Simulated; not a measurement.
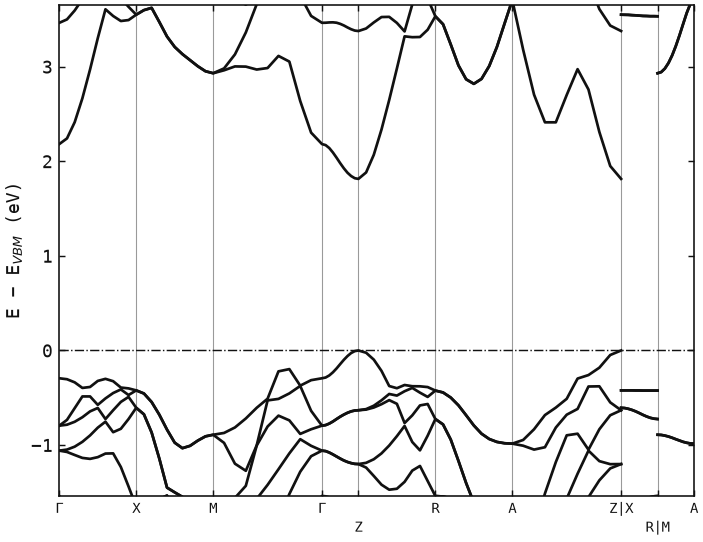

Band structure. Energies are counted from the top of the valence band.

What lattice type does the k path imply?

Answer. A primitive tetragonal lattice: the path Γ–X–M–Γ–Z–R–A–Z|X–R|M–A runs through the special points of its Brillouin zone.

System: PbIF, space group P4/nmm (No. 129), 6 atoms in the cell, relaxed with r2SCAN+rVV10.

Space group P4/nmm:1 (No. 129). a = 4.211 Å, b = 4.211 Å, c = 8.893 Å, α = 90.00°, β = 90.00°, γ = 90.00°
```csv
atom,site,symmetry,x,y,z
Pb,2c,4mm,0.5000,0.0000,0.1608
I,2c,4mm,0.5000,0.0000,0.6653
F,2a,-4m2,0.0000,0.0000,0.0000
```

Level of theory: PBE, built-in PAW set, no spin polarisation, no spin-orbit coupling, 6×6×4 k mesh, 420 eV cutoff, Fermi-Dirac smearing of 0.02 eV.

Metal, semiconductor or insulator, and what is the gap?

Answer. The material is gapped. The gap along this path is 1.81 eV and direct: both edges lie at Z.

What are the direct gaps at M, Γ and Z?

Answer. The direct gaps are 3.82 eV at M, 2.48 eV at Γ and 1.81 eV at Z.

How many bands meet at the valence-band top?

Answer. The top valence level at Z is a single band, not degenerate (spin aside).

Spin-orbit coupling is left out, which matters for Pb and I.

Run time: the PBE band structure behind this (6 atoms in its input) took 12 s (wall time) on 2 threads of AMD EPYC 7R13 (Zen 3), with a peak memory of 0.72 GiB. The command was `dft run input.yaml --threads 2 --pin off --max-ram 29491MiB --backend cpu --events-out ev --progress --plain --runs-dir out`. The host was shared, so the time is rough. The program was a development build.
